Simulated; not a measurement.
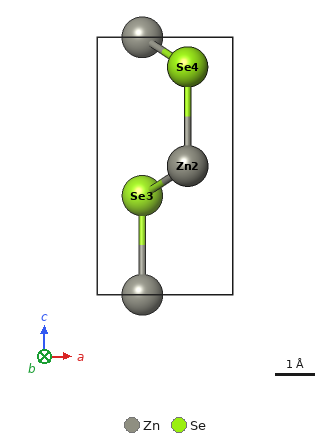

Figure 1. The structure as given in the input (ball-and-stick view of the cell of the calculation, set on other vectors, along the b axis; atoms are numbered from 1 in the order of the input). Near neighbours in the crystal (not all of them lie inside the picture): Zn has 4 Se at 2.45 to 2.55 Å; Se has 4 Zn at 2.45 to 2.55 Å.

Band-structure calculation of ZnSe

- system: ZnSe (P6₃mc, 4 atoms in the cell)
- method: DFT with PBE, PAW plane waves, no spin polarisation

The structure derives from an entry of the Crystallography Open Database. It belongs to a series of runs on one base structure; here: semilocal partner. Figures and captions count atoms from 1; the log counts them from 0 in places.

The program's output:
```
Warning: the atoms were moved onto the symmetric positions of the space group found under crystal.symmetry.tolerance 3.0e-4 (fractional; no operation is sought that the atoms, as they stand in a round, miss by more than twice it, and no atom is moved by as much as it), and the run uses the moved positions. Before a round's move an operation carried an atom to 2.02e-5 Å from where it should land, the largest such distance. Atom 0 (counting from 0) moved farthest, by 2.33e-5 Å; the longest move in fractions of the cell, of whichever atom, is 0.02 of the tolerance, in 1 round. To run the atoms as typed, lower crystal.symmetry.tolerance until the operations that they miss are no longer found, or set crystal.symmetry.detect: false (a key that needs symmetry detection or time reversal refuses this as the deck is read). The positions used, in the order of the run's atom list: position: [0.3333333333333333, 0.33333333333333337, 0.0]; position: [0.6666666666666666, 0.6666666666666666, 0.5]; position: [0.3333333333333333, 0.33333333333333337, 0.385]; position: [0.6666666666666666, 0.6666666666666666, 0.885]; The lattice was moved too: crystal.lattice keeps the space group found at crystal.symmetry.tolerance 3.0e-4 only nearly: the operation that it misses by the most changes a squared length by the fraction 6.88e-7. The run uses the lattice that is a stretch of the typed one, with no rotation, onto the one that keeps every operation to a double's rounding (on a very oblique basis the stretch itself rounds by more); the deck's lattice vector that moved farthest moved by 8.02e-7 Å. To run the lattice as typed, set crystal.symmetry.tolerance under 6.87e-7, the least fraction by which an operation that the lattice misses changes a squared length (the same key also sets how far an atom may lie from its image, so lowering it can lose operations that the atoms keep only within it), or set crystal.symmetry.detect: false, as for the atoms. crystal.lattice made exact, in Å and degrees: [[2.019720598997421, 3.498258694556979, 0.0], [-2.019720598997421, 3.498258694556979, 0.0], [0.0, 0.0, 6.627527]]. Pasted over the deck's crystal.lattice, beside positions in fractional coordinates, it runs the same cell (given as lengths and angles, that cell in the form's own orientation, a rigid turn of the misfit's size from the one run here, for which a checkpoint.post_process_only pass over this run's state can be refused: where this run relaxes nothing, give such a pass this deck's own crystal.lattice, as typed; behind a relaxation, as crystal.lattice, the state's own cell, identity.cell in its checkpoint.json), and a matrix so pasted ends this notice, except on a very skew basis of the lattice, where the rounding of the pasted numbers themselves can read as a misfit: the cell is then moved again, and that move is told again. The lattice as run is in this notice's lattice.as_run_ang field (Run.prep()["deck_notices"] in Python, the deck_notice line of an events file, deck_notices of dft run --dry-run=json, or deck_notices in record.json in the deck's checkpoint.write directory).
Warning: checkpoint.read: basis.xc_grid differs: saved 1, current 2 (points along each axis for each point of the dense box; where the key is left out runs that use forces, runs that use the stress, dielectric runs by a finite field, finite-displacement phonons, runs of phonons.displacement_patterns under a GGA or a meta-GGA, phonons by method: dfpt, dielectric runs by the response, runs on support functions, runs on PAW files under a meta-GGA or a hybrid on one, runs at kind: all_electron or under a hybrid on a GGA, runs under a text's formulas of a gradient, and runs on PAW files that evaluate rPW86 or Becke's exchange or LYP's correlation can take a finer level, which can go by the root key accuracy; a number is taken as typed: the saved number, typed, holds this deck to the state's level, where the deck is accepted there); the SCF iterates at this deck's level from the saved density; a trajectory continued from that state goes on on another energy surface; basis.xc_grid: 1, typed and accepted, keeps it on the saved one
Engine: dft, x86_64-unknown-linux-gnu
Pseudopotentials: kind: paw
Pseudopotential: Zn, paw, valence charge 12, recommended cutoff 420 eV (normal), Zn.paw
Pseudopotential: Se, paw, valence charge 16, recommended cutoff 420 eV (normal), Se.paw
Functional definition: PBE
  parameter kappa = 0.804
  parameter beta = 0.06672455060314922
  exchange = pbe_x(kappa = kappa, mu = beta*pi^2/3)
  correlation = pbe_c(beta = beta)
Crystal: 4 atoms, lattice volume = 93.654 Å³
Basis set: ecut = 420 eV, 1811 PW (Γ), exchange–correlation on 60×60×90 points (8 copies of the dense FFT grid, shifted against one another)
Bands: 34, of which v1, the nominal top of the filled ones, is band 28 counted from 1 (27 counted from 0)
Symmetry: 12 space group operations
Space group: P63mc (ITA 186), of the structure as read, at distance tolerance 1.4e-3 Å
k-points: 24 of 196 (time reversal used)
Non-local potential: Zn, projectors of the file, l = 0: 2, l = 1: 2, l = 2: 3, l = 3: 1
Non-local potential: Se, projectors of the file, l = 0: 2, l = 1: 2, l = 2: 3, l = 3: 1
PAW form: soft (Blöchl's): semilocal exchange-correlation on the pseudo side does not see the compensation charge
PAW one-centre angular grid: Zn, 590 points (default); XC on 64 Gauss nodes
PAW one-centre angular grid: Se, 590 points (default); XC on 64 Gauss nodes
Initial density: read from a saved state, or passed on in memory by an earlier SCF of this step, an earlier step, the calling program or the single point that the run made first
Initial wavefunctions: pseudopotential atomic-orbital guess
Functional: x = pbe(κ = 0.804, μ = 0.2195149727645171), c = pbe(β = 0.06672455060314922)
iter 1 solved again at ethr=6.89e-7 eV; its pass at ethr=3.10e-3 eV (dr2=3.86e-4 eV) is discarded
SCF iter   1: F=—  HF=-17579.029805 eV  |F-HF|=—  |Δ(HF+E_count)|=         —  Δρ=6.53e-4  dr2=4.27e-4  ethr=6.89e-7  ⟨swp⟩=2.0  Hψ=5059  notcnv=0
preconditioner: auto → Resta (q_TF=auto, 2.504 Å⁻¹)  ε∞=5.4  [insulator: Δε(μ)=1.241 eV  Ē_g=11.008 eV  σ=0.100 eV  W_gap=0.99  n_scr=22 (ndim 8)  ℏωp=23.0 eV  f_vac=0.119  D(μ)=0.00/eV (n_scr^D=0)  ε∞_Penn≈5.4]
SCF iter   2: F=—  HF=-17579.030145 eV  |F-HF|=—  |Δ(HF+E_count)|=   3.40e-4  Δρ=3.45e-4  dr2=1.50e-4  ethr=6.89e-7  ⟨swp⟩=2.7  Hψ=1239  notcnv=0
SCF iter   3: F=—  HF=-17579.030383 eV  |F-HF|=—  |Δ(HF+E_count)|=   2.37e-4  Δρ=2.39e-4  dr2=4.93e-5  ethr=2.68e-7  ⟨swp⟩=2.0  Hψ=1246  notcnv=0
SCF iter   4: F=—  HF=-17579.030394 eV  |F-HF|=—  |Δ(HF+E_count)|=   1.15e-5  Δρ=8.36e-5  dr2=6.80e-6  ethr=8.81e-8  ⟨swp⟩=2.0  Hψ=1203  notcnv=0
SCF iter   5: F=—  HF=-17579.030405 eV  |F-HF|=—  |Δ(HF+E_count)|=   1.06e-5  Δρ=2.50e-5  dr2=8.88e-7  ethr=1.21e-8  ⟨swp⟩=3.0  Hψ=1480  notcnv=0
SCF iter   6: F=—  HF=-17579.030406 eV  |F-HF|=—  |Δ(HF+E_count)|=   1.39e-6  Δρ=9.71e-6  dr2=1.07e-7  ethr=1.58e-9  ⟨swp⟩=2.0  Hψ=1489  notcnv=0
SCF iter   7: F=-17579.030406 eV  HF=-17579.030406 eV  |F-HF|=1.20e-8  |Δ(HF+E_count)|=   3.18e-7  Δρ=2.82e-6  dr2=7.18e-9  ethr=1.79e-10  ⟨swp⟩=9.0  Hψ=5474  notcnv=0
SCF 1 converged in 7 iterations: F = -17579.030406 eV  dr2 = 7.18e-9
  greatest PAW one-centre occupation: 1.000 electrons in one spin orbital (limit 2), on the Se atom at site 3 (counted from 0), in its partial waves of l = 2
NSCF: frozen V_eff on 61 k-points
SCF converged after 7 iterations
Free energy (F): -17579.030406 eV
Harris-Foulkes:  -17579.030406 eV  (|F-HF|=1.20e-8)
Internal energy: -17579.030330 eV  (E = F + TS)
E sigma→0 (E₀):  -17579.030368 eV
Entropy (-TS):   -0.000076 eV (-0.019 meV/atom)
Fermi energy:    7.122023 eV
--- Per-component energies (eV) ---
  E_band       = -779.989614
  E_kinetic    = 499.117014
  E_local      = -8887.084471  (includes V_loc(G=0)·N_el)
  E_nonlocal   = 37.313408
  E_hartree    = 4113.915772
  E_xc         = -482.276562
  E_vxc        = -299.604591  (∫ρ·V_xc dr)
  E_paw        = -7479.428768  (= ΣΔE_a)
  E_vpaw       = -357.563825  (= ΣTr[D̂ρ^β])
  E_aug_tail   = -0.001856  (compensation charges beyond the density's cutoff)
  E_ewald      = -5380.584867
  E_smearing   = -0.000076  (= −TS)
  E_closure    = 0.000000  (closes the sum)
  Σ components = -17579.030406   (vs F -17579.030406, Δ=0.00e0)
--- Forces (eV/Å), atoms counted from 1 ---
  atom   1  Zn     0.00000000     0.00000000     0.30411446
  atom   2  Zn     0.00000000    -0.00000000     0.30411446
  atom   3  Se     0.00000000     0.00000000    -0.30412096
  atom   4  Se    -0.00000000     0.00000000    -0.30412096
  max |Σ_I F_I| component: 1.30e-5 eV/Å
--- Stress (GPa, compression-positive) ---
        1.096060       0.000000       0.000000
        0.000000       1.096060       0.000000
       -0.000000      -0.000000      -0.533468
  P = ⅓ Tr σ = 0.5529 GPa (5.529 kbar)
--- Band table (eV; the first three rows and the last of 24) ---
  k-point 0: bands = ["-40.3943", "-40.3943", "-40.3943", "-40.3943", "-40.3841", "-40.3841", "-40.3841", "-40.3841", "-40.3839", "-40.3839", "-6.6985", "-5.9774", "-0.0603", "-0.0603", "-0.0131", "-0.0131", "-0.0044", "0.2726", "0.2726", "0.3211", "0.3211", "0.4513", "1.5086", "5.5713", "5.5713", "6.3772", "6.3772", "6.4176", "7.6573", "8.5836", "12.1254", "12.1254", "12.3673", "13.4456"]
  k-point 1: bands = ["-40.3943", "-40.3943", "-40.3943", "-40.3943", "-40.3841", "-40.3841", "-40.3841", "-40.3841", "-40.3840", "-40.3840", "-6.6049", "-6.0971", "-0.0555", "-0.0555", "-0.0222", "-0.0222", "-0.0001", "0.2309", "0.2813", "0.2813", "0.3156", "0.3156", "2.1664", "5.1419", "5.6793", "5.6793", "6.2477", "6.2477", "8.7021", "8.7401", "12.0709", "12.2337", "12.2337", "13.1325"]
  k-point 2: bands = ["-40.3943", "-40.3943", "-40.3943", "-40.3943", "-40.3841", "-40.3841", "-40.3840", "-40.3840", "-40.3840", "-40.3840", "-6.3638", "-6.3638", "-0.0410", "-0.0410", "-0.0410", "-0.0410", "0.0497", "0.0497", "0.3001", "0.3001", "0.3001", "0.3001", "3.5155", "3.5155", "5.9529", "5.9529", "5.9529", "5.9529", "9.0660", "9.0660", "12.5936", "12.5936", "12.5936", "12.5936"]
  k-point 23: bands = ["-40.3942", "-40.3942", "-40.3941", "-40.3941", "-40.3841", "-40.3841", "-40.3840", "-40.3840", "-40.3839", "-40.3839", "-5.7746", "-5.7746", "0.0714", "0.0714", "0.1043", "0.1043", "0.2012", "0.2012", "0.2842", "0.2842", "0.4952", "0.4952", "1.7364", "1.7364", "3.6404", "3.6404", "5.1833", "5.1833", "10.1916", "10.1916", "12.4801", "12.4801", "13.1569", "13.1569"]
--- Löwdin populations: 4 sites ---
  site symbol       q [e]
     0     Zn     10.7693
     1     Zn     10.7693
     2     Se     17.0368
     3     Se     17.0368
  spilling = 0.006926 (of n_electrons = 56.000000)
--- Bader charges: 4 sites ---
  site symbol  charge [e]  shift [e]
     0     Zn      0.7511     0.0002
     1     Zn      0.7511     0.0002
     2     Se     -0.7511     0.0002
     3     Se     -0.7511     0.0002
  estimated error of the sums over rays = 3.4e-4 e
```

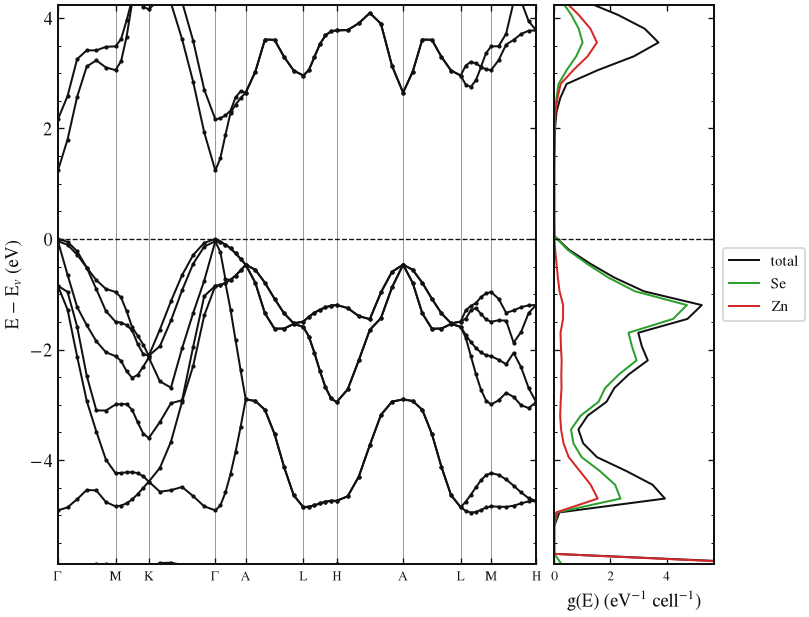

Figure 2. Band structure along Γ–M–K–Γ–A–L–H–A–L–M–H and density of states (projected on Löwdin-orthogonalised atomic shells), with energies from the valence-band top. There is a gap of 1.24 eV on this path, direct, at Γ.

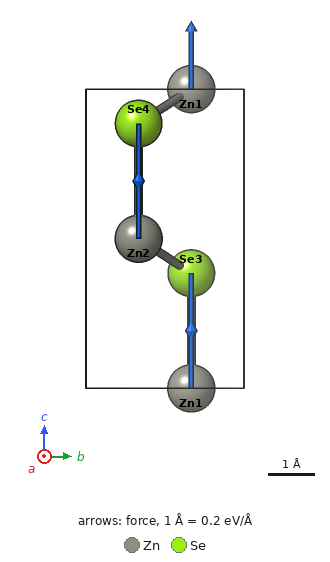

Figure 3. Forces on the atoms as blue arrows (ball-and-stick view of the cell of the calculation, set on other vectors, along the a axis; atoms are numbered from 1 in the order of the input). The largest act on Se3, Se4 (0.30 eV/Å); Zn1, Zn2 (0.30 eV/Å). The geometry is not a stationary point of this energy.

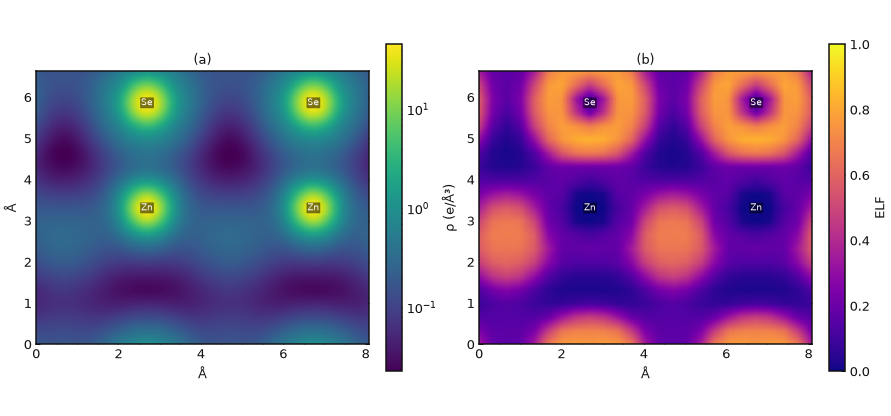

Figure 4. (a) valence pseudo-density; (b) electron localisation function on the plane of lattice vectors 1 and 3 of the input at fractional height 0.667 along vector 2, 2 × 1 cells, interpolated from points about 0.3 Å apart. The plane passes within 0.2 Å of Zn and Se sites. The density in this plane falls to 0.023 e/Å³ at its lowest. The fields are smooth PAW fields, not the true ones close to the nuclei.

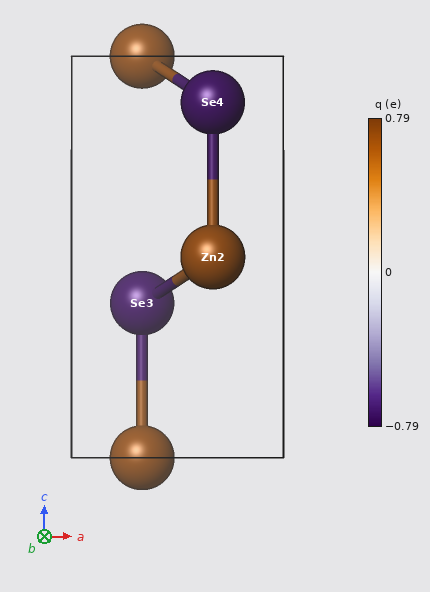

Figure 5. Bader charges, as the colour of each atom (ball-and-stick view of the cell of the calculation, set on other vectors, along the b axis; atoms are numbered from 1 in the order of the input). By element: Zn +0.75 and Se −0.75 e.

This output came from the following input.

The input:
```yaml
crystal:
  lattice:
    - [2.019721, 3.498258, 0.0]
    - [-2.019721, 3.498258, 0.0]
    - [0.0, 0.0, 6.627527]
  atoms:
    - { symbol: Zn, position: [0.33333, 0.33334, 0.0] }
    - { symbol: Zn, position: [0.66666, 0.66667, 0.5] }
    - { symbol: Se, position: [0.33333, 0.33334, 0.385] }
    - { symbol: Se, position: [0.66666, 0.66667, 0.885] }
  symmetry: { tolerance: 0.0003 }
kpoints:
  mp_grid: { grid: [7, 7, 4], shift: [0, 0, 0] }
  band_path:
    path:
      - [0.0, 0.0, 0.0]
      - [0.5, 0.0, 0.0]
      - [0.66666667, 0.33333333, 0.0]
      - [0.0, 0.0, 0.0]
      - [0.0, 0.0, 0.5]
      - [0.5, 0.0, 0.5]
      - [0.66666667, 0.33333333, 0.5]
      - [0.0, 0.0, 0.5]
      - [0.5, 0.0, 0.5]
      - [0.5, 0.0, 0.0]
      - [0.66666667, 0.33333333, 0.5]
    npoints: 6
magnetization:
  spin_polarized: false
scf:
  occupations: { method: fermi_dirac }
  lower_state_search: "off"
  max_iter: 200
hamiltonian:
  pseudopotentials: { kind: paw }
  xc: pbe
basis:
  ecutwfc: 420
  fft_grid_basis: typed
output:
  forces: true
  stress: true
  eigenvalues: true
  bader: true
  populations: true
  elf: true
  write_potential: true
  volumetric_format: npy
  dos:
    e_range: [-12, 8]
    de: 0.05
    projected: { site_lists: { Se: [Se], Zn: [Zn] } }
checkpoint:
  read: saved_state
```

Results in brief:

| quantity | value |
| --- | --- |
| outcome | converged |
| space group (tolerance 0.01 Å) | P6₃mc (186) |
| electrons treated | 56 |
| free energy | −17579.0304 eV |
| Fermi energy | 7.122 eV |
| pressure | 0.55 GPa |
| electronic character | gap of 1.24 eV |
| largest force (length of the vector) | 0.304 eV/Å |
| hardware | 1 thread of an x86-64 CPU, shared host |
| wall time | 38 s |
| peak memory | 0.46 GiB |

Notes:

Warnings of the run: the structure was made exactly symmetric.
